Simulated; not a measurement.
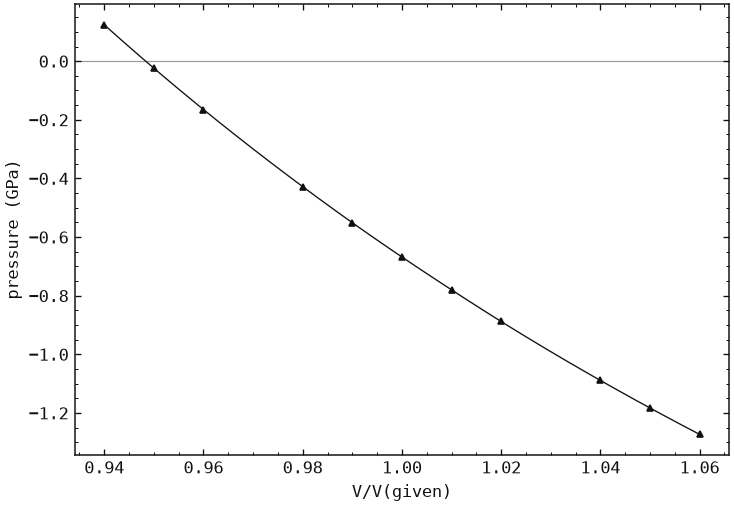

The figure shows the pressure against V/V(given).

Computed with an electronic-structure code: periodic Kohn-Sham DFT of a crystal at fixed atoms, scaled to the stated factor times the given cell; pressure positive in compression, energy less spherical unpolarised free atoms. Level: PBE.

For which of these solids was it computed?
A. CdTe, P3_121 (No. 152), 32.4 Å³/atom
B. Ga, Cmce (No. 64), 19.5 Å³/atom
C. Li, Fm-3m (No. 225), 21.4 Å³/atom
D. TaN, P-62m (No. 189), 11.3 Å³/atom

C, Li: pressure from −1.273 GPa to 0.124 GPa. The others give: Ga, pressure from −0.784 GPa to 5.027 GPa; TaN, pressure from −7.0 GPa to 28.3 GPa; CdTe, pressure from −1.546 GPa to 2.584 GPa.

For CdTe, limits of the calculation: field gradient without spin-orbit coupling on heavy atoms; no gap: field gradients move with the k mesh; no spin-orbit coupling on heavy atoms; small gap, it may come from the mesh; shape and atomic fractions are frozen while scaling, which makes layered, chain and framework solids too stiff.

For Ga, limits of the calculation: no gap: field gradients move with the k mesh; shape and atomic fractions are frozen while scaling, which makes layered, chain and framework solids too stiff.

For TaN, limits of the calculation: field gradient without spin-orbit coupling on heavy atoms; no gap: field gradients move with the k mesh; no spin-orbit coupling on heavy atoms; shape and atomic fractions are frozen while scaling, which makes layered, chain and framework solids too stiff.

Timing: 26 timed runs behind this took 0.92 s to 2 min of wall time each (median 17 s), on 1 to 2 threads of various Arm Neoverse processors. Launch command of the longest: `dft run input.yaml --threads 1 --pin off --max-ram 6144MiB --backend cpu --events-out ev --progress --plain --runs-dir out`. The hosts were shared with other jobs. The program was a development build.
